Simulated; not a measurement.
# Two runs on MoP

System: MoP (4 atoms in the cell).
Method of the first run: DFT, r2SCAN, PAW, plane waves, scalar-relativistic, spin-polarised.

The structure derives from an entry of the Crystallography Open Database. Text and figures count atoms from 1; the logs count them from 0 in places.

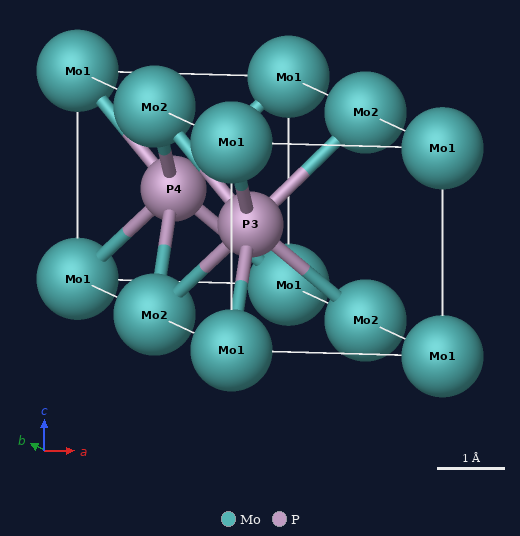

The structure as given in the input (ball-and-stick view of the cell of the calculation, seen slightly off an axis; atoms are numbered from 1 in the order of the input). Near neighbours in the crystal (not all of them lie inside the picture): Mo has 6 P at 2.45 Å; P has 6 Mo at 2.45 Å.

### The input, the first run
```yaml
crystal:
  lattice:
    - [3.22300005, 0.0, 0.0]
    - [-3.22300005, 5.58239985, 0.0]
    - [0.0, 0.0, 3.191]
  atoms:
    - { symbol: Mo, position: [0.0, 0.0, 0.0], spin: 2.0 }
    - { symbol: Mo, position: [0.0, 0.5, 0.0], spin: 2.0 }
    - { symbol: P, position: [0.33333333, 0.33333333, 0.5] }
    - { symbol: P, position: [0.33333333, 0.83333333, 0.5] }
magnetization:
  spin_polarized: true
hamiltonian:
  xc: r2scan
  pseudopotentials: { kind: paw }
basis:
  ecutwfc: 500
kpoints:
  mp_grid: { grid: [8, 4, 7] }
scf:
  occupations: { method: fermi_dirac, width: 0.05 }
  lower_state_search: "off"
output:
  forces: true
  stress: true
```

Hardware: 2 threads of an x86-64 CPU, shared host.

### Output, shortened to warnings, some set-up lines, iterations and results (the first run)
```
WARN: the starting moments were not kept: the SCF closed with an absolute magnetisation of 3.9e-5 μB, where they sum to 4 μB in size (2 sites). That is at most 0.1 of that sum. Measured as dr2_m measures the in/out step, that magnetisation stands 2.0e-10 eV from none, at or under the dr2_threshold of 1.0e-7 eV: it is no larger than a step whose dr2_m would equal this threshold. The system may …
Basis set: ecut = 500 eV, 1473 PW (Γ), exchange–correlation on 96×192×96 points (64 copies of the dense FFT grid, shifted against one another)
Symmetry: 8 space group operations
k-points: 52 of 224 (time reversal used)
Initial density: superposition of atomic densities (chi_scale 0.1, normalization cell)
[...]
SCF iter   1: F=-11451.786654 eV  HF=-11456.765769 eV  |F-HF|=4.98e0  |Δ(HF+E_count)|=         —  Δρ=1.03e-1 (↑1.03e-1 ↓4.27e-2)  dr2=7.46e0  dr2_τ=2.56e-1  dr2_m=2.07e0  …
SCF iter   2: F=-11454.710120 eV  HF=-11456.070480 eV  |F-HF|=1.36e0  |Δ(HF+E_count)|=   6.95e-1  Δρ=7.09e-2 (↑7.09e-2 ↓3.53e-2)  dr2=2.66e0  dr2_τ=3.66e-2  dr2_m=1.19e0  …
SCF iter   3: F=-11456.227254 eV  HF=-11455.830117 eV  |F-HF|=3.97e-1  |Δ(HF+E_count)|=   2.40e-1  Δρ=3.94e-2 (↑3.55e-2 ↓3.94e-2)  dr2=1.08e-1  dr2_τ=4.18e-2  dr2_m=6.95e-1  …
SCF iter   4: F=-11456.249045 eV  HF=-11456.080064 eV  |F-HF|=1.69e-1  |Δ(HF+E_count)|=   2.50e-1  Δρ=3.35e-2 (↑3.35e-2 ↓2.50e-2)  dr2=1.10e-1  dr2_τ=9.83e-3  dr2_m=4.39e-1  …
SCF iter   5: F=-11456.331983 eV  HF=-11456.185942 eV  |F-HF|=1.46e-1  |Δ(HF+E_count)|=   1.06e-1  Δρ=2.21e-2 (↑2.16e-2 ↓2.21e-2)  dr2=2.24e-3  dr2_τ=4.18e-3  dr2_m=2.50e-1  …
[... 9 lines ...]
SCF iter  15: F=-11456.381799 eV  HF=-11456.381799 eV  |F-HF|=5.15e-7  |Δ(HF+E_count)|=   4.11e-7  Δρ=3.69e-6 (↑2.38e-6 ↓3.69e-6)  dr2=1.85e-8  dr2_τ=2.54e-10  dr2_m=1.50e-9  …
SCF iter  16: F=-11456.381799 eV  HF=-11456.381799 eV  |F-HF|=3.75e-7  |Δ(HF+E_count)|=   1.47e-7  Δρ=2.81e-6 (↑2.34e-6 ↓2.81e-6)  dr2=1.85e-9  dr2_τ=4.43e-10  dr2_m=2.47e-9  …
SCF iter  17: F=-11456.381800 eV  HF=-11456.381799 eV  |F-HF|=6.51e-8  |Δ(HF+E_count)|=   3.35e-7  Δρ=9.95e-7 (↑8.77e-7 ↓9.95e-7)  dr2=5.12e-10  dr2_τ=4.10e-11  …
SCF iter  18: F=-11456.381800 eV  HF=-11456.381800 eV  |F-HF|=8.48e-10  |Δ(HF+E_count)|=   6.74e-8  Δρ=4.15e-7 (↑3.19e-7 ↓4.15e-7)  dr2=9.89e-11  dr2_τ=5.87e-12  …
SCF 1 converged in 18 iterations: F = -11456.381800 eV  dr2 = 9.89e-11
this state was not tested for a lower state beside it, because the mixer in use, unlike msr1, does not test its closes by its own steps (another_mixer; see scf.mixing.algorithm and scf.lower_state_search)
SCF converged after 18 iterations
Magnetization: 0.0000 μB (19.0000 up, 19.0000 down)
Absolute magnetization: 0.0000 μB (∫|ρ↑−ρ↓|, with the PAW one-centre terms)
Spin contamination: 0.0000 ħ² per cell (⟨S²⟩ above its minimum at these occupations)
Per-site moments (μB) at R_I (Å): [(1.3605332208607966e-5, 1.0111044499050568), (1.3605332208607966e-5, 1.0111044499050568), (-2.483062893486324e-6, 1.0111044499050568), (-2.483062893486324e-6, 1.0111044499050568)]
Free energy (F): -11456.381800 eV
Harris-Foulkes:  -11456.381800 eV  (|F-HF|=8.48e-10)
Internal energy: -11456.367818 eV  (E = F + TS)
E sigma→0 (E₀):  -11456.374809 eV
Entropy (-TS):   -0.013981 eV (-3.495 meV/atom)
Fermi energy:    17.335449 eV
--- Per-component energies (eV) ---
  E_band       = -153.900393
  E_kinetic    = 1032.966987
  E_local      = -2045.949887  (includes V_loc(G=0)·N_el)
  E_nonlocal   = 350.892420
  E_hartree    = 711.815026
  E_xc         = -478.853011
  E_vxc        = -650.228296  (∫ρ·V_xc dr)
  E_paw        = -7586.615764  (= ΣΔE_a)
  E_vpaw       = -305.421831  (= ΣTr[D̂ρ^β])
  E_aug_tail   = 0.000008  (compensation charges beyond the density's cutoff)
  E_vtau       = 40.210460  (kinetic-family band-sum trace: ∫τ·v_τ [+ j·A + Jᵃ·Aᵃ] dr)
  E_ewald      = -3439.999506
  E_core_change = -0.624092  (= ΣΔE_core)
  E_smearing   = -0.013981  (= −TS)
  E_closure    = 0.000000  (closes the sum)
  Σ components = -11456.381800   (vs F -11456.381800, Δ=0.00e0)
--- Forces (eV/Å), atoms counted from 1 ---
  atom   1  Mo    -0.00000000    -0.00000027    -0.00000000
  atom   2  Mo    -0.00000000    -0.00000027    -0.00000000
  atom   3  P      0.00000000     0.00000027     0.00000000
  atom   4  P      0.00000000     0.00000027     0.00000000
  max |Σ_I F_I| component: 6.62e-9 eV/Å
--- Stress (GPa, compression-positive) ---
        1.006187       0.000000       0.000000
        0.000000       1.006188       0.000000
        0.000000       0.000000       0.273380
  P = ⅓ Tr σ = 0.7619 GPa (7.619 kbar)
```

The input of the second run differs as follows (lines with − go, lines with + come):
```diff
+  algorithm: density_mixing
+  mixing: { spin_hold: "off" }
```

Predict how the results change.

The energy is the same within 0.01 meV per atom. The SCF takes 16 iterations against 18.

### Output, shortened to warnings, some set-up lines, iterations and results (the second run)
```
WARN: the starting moments were not kept: the SCF closed with an absolute magnetisation of 1.0e-5 μB, where they sum to 4 μB in size (2 sites). That is at most 0.1 of that sum. Measured as dr2_m measures the in/out step, that magnetisation stands 9.0e-12 eV from none, at or under the dr2_threshold of 1.0e-7 eV: it is no larger than a step whose dr2_m would equal this threshold. The system may …
Basis set: ecut = 500 eV, 1473 PW (Γ), exchange–correlation on 96×192×96 points (64 copies of the dense FFT grid, shifted against one another)
Symmetry: 8 space group operations
k-points: 52 of 224 (time reversal used)
Initial density: superposition of atomic densities (chi_scale 0.1, normalization cell)
[...]
SCF iter   1: F=-11451.786654 eV  HF=-11456.765769 eV  |F-HF|=4.98e0  |Δ(HF+E_count)|=         —  Δρ=1.03e-1 (↑1.03e-1 ↓4.27e-2)  dr2=7.46e0  dr2_τ=2.56e-1  dr2_m=2.07e0  …
SCF iter   2: F=-11454.743941 eV  HF=-11456.242031 eV  |F-HF|=1.50e0  |Δ(HF+E_count)|=   5.24e-1  Δρ=6.59e-2 (↑6.59e-2 ↓3.12e-2)  dr2=2.66e0  dr2_τ=3.53e-2  dr2_m=9.31e-1  …
SCF iter   3: F=-11456.331044 eV  HF=-11456.224465 eV  |F-HF|=1.07e-1  |Δ(HF+E_count)|=   1.76e-2  Δρ=1.55e-2 (↑1.48e-2 ↓1.55e-2)  dr2=1.01e-1  dr2_τ=3.49e-3  dr2_m=7.18e-2  …
SCF iter   4: F=-11456.349497 eV  HF=-11456.302843 eV  |F-HF|=4.67e-2  |Δ(HF+E_count)|=   7.84e-2  Δρ=1.02e-2 (↑8.90e-3 ↓1.02e-2)  dr2=5.93e-2  dr2_τ=9.48e-4  dr2_m=2.14e-2  …
SCF iter   5: F=-11456.377514 eV  HF=-11456.369369 eV  |F-HF|=8.14e-3  |Δ(HF+E_count)|=   6.65e-2  Δρ=2.61e-3 (↑2.61e-3 ↓2.52e-3)  dr2=5.59e-3  dr2_τ=1.71e-4  dr2_m=1.46e-3  …
[... 7 lines ...]
SCF iter  13: F=-11456.381800 eV  HF=-11456.381799 eV  |F-HF|=1.04e-7  |Δ(HF+E_count)|=   3.02e-7  Δρ=3.28e-6 (↑2.75e-6 ↓3.28e-6)  dr2=9.79e-9  dr2_τ=1.84e-9  dr2_m=5.55e-10  …
SCF iter  14: F=-11456.381800 eV  HF=-11456.381799 eV  |F-HF|=1.75e-8  |Δ(HF+E_count)|=   9.19e-8  Δρ=2.12e-6 (↑1.35e-6 ↓2.12e-6)  dr2=1.68e-9  dr2_τ=8.39e-11  dr2_m=9.30e-10 …
SCF iter  15: F=-11456.381800 eV  HF=-11456.381800 eV  |F-HF|=1.59e-9  |Δ(HF+E_count)|=   1.79e-8  Δρ=7.21e-7 (↑5.08e-7 ↓7.21e-7)  dr2=3.09e-10  dr2_τ=1.08e-11  …
SCF iter  16: F=-11456.381800 eV  HF=-11456.381800 eV  |F-HF|=1.42e-10  |Δ(HF+E_count)|=   1.76e-9  Δρ=3.00e-7 (↑3.00e-7 ↓2.80e-7)  dr2=5.77e-11  dr2_τ=4.50e-12  …
SCF 1 converged in 16 iterations: F = -11456.381800 eV  dr2 = 5.77e-11
this state was not tested for a lower state beside it, because the mixer in use, unlike msr1, does not test its closes by its own steps (another_mixer; see scf.mixing.algorithm and scf.lower_state_search)
SCF converged after 16 iterations
Magnetization: -0.0000 μB (19.0000 up, 19.0000 down)
Absolute magnetization: 0.0000 μB (∫|ρ↑−ρ↓|, with the PAW one-centre terms)
Spin contamination: 0.0000 ħ² per cell (⟨S²⟩ above its minimum at these occupations)
Per-site moments (μB) at R_I (Å): [(-2.6704121743258394e-6, 1.0111044499050568), (-2.6704121743258394e-6, 1.0111044499050568), (1.275537468923546e-6, 1.0111044499050568), (1.275537468923546e-6, 1.0111044499050568)]
Free energy (F): -11456.381800 eV
Harris-Foulkes:  -11456.381800 eV  (|F-HF|=1.42e-10)
Internal energy: -11456.367818 eV  (E = F + TS)
E sigma→0 (E₀):  -11456.374809 eV
Entropy (-TS):   -0.013981 eV (-3.495 meV/atom)
Fermi energy:    17.335449 eV
--- Per-component energies (eV) ---
  E_band       = -153.900336
  E_kinetic    = 1032.966911
  E_local      = -2045.949644  (includes V_loc(G=0)·N_el)
  E_nonlocal   = 350.892382
  E_hartree    = 711.814864
  E_xc         = -478.853006
  E_vxc        = -650.228289  (∫ρ·V_xc dr)
  E_paw        = -7586.615736  (= ΣΔE_a)
  E_vpaw       = -305.421931  (= ΣTr[D̂ρ^β])
  E_aug_tail   = 0.000008  (compensation charges beyond the density's cutoff)
  E_vtau       = 40.210460  (kinetic-family band-sum trace: ∫τ·v_τ [+ j·A + Jᵃ·Aᵃ] dr)
  E_ewald      = -3439.999506
  E_core_change = -0.624092  (= ΣΔE_core)
  E_smearing   = -0.013981  (= −TS)
  E_closure    = 0.000000  (closes the sum)
  Σ components = -11456.381800   (vs F -11456.381800, Δ=0.00e0)
--- Forces (eV/Å), atoms counted from 1 ---
  atom   1  Mo     0.00000000    -0.00000027     0.00000000
  atom   2  Mo    -0.00000000    -0.00000027     0.00000000
  atom   3  P      0.00000000     0.00000027     0.00000000
  atom   4  P      0.00000000     0.00000027     0.00000000
  max |Σ_I F_I| component: 2.50e-9 eV/Å
--- Stress (GPa, compression-positive) ---
        1.006200       0.000000       0.000000
        0.000000       1.006201       0.000000
        0.000000       0.000000       0.273429
  P = ⅓ Tr σ = 0.7619 GPa (7.619 kbar)
```

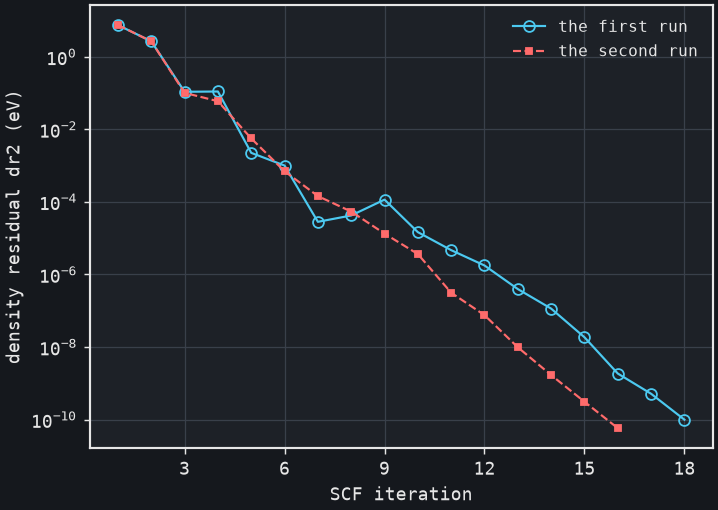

Convergence of the two runs: density residual dr2 against the SCF iteration. The first run takes 18 iterations in all, and the second run takes 16.

### The two runs side by side

| quantity | the first run | the second run |
| --- | --- | --- |
| outcome | converged | converged |
| free energy per atom (eV) | −2864.0954 | −2864.0954 |
| energy per atom, smearing taken to zero (eV) | −2864.0937 | −2864.0937 |
| net moment of the cell (μB) | 0.00 | 0.00 |
| absolute moment of the cell (μB) | 0.00 | 0.00 |
| pressure (GPa) | 0.76 | 0.76 |
| largest force (eV/Å) | 0.000 | 0.000 |
| SCF iterations | 18 | 16 |
| irreducible k-points | 52 | 52 |
| plane waves at Γ | 1473 | 1473 |
| wall time (shared host) | 28 s | 24 s |

For both runs: Warnings: starting moments were lost or changed; no lower state was ruled out.
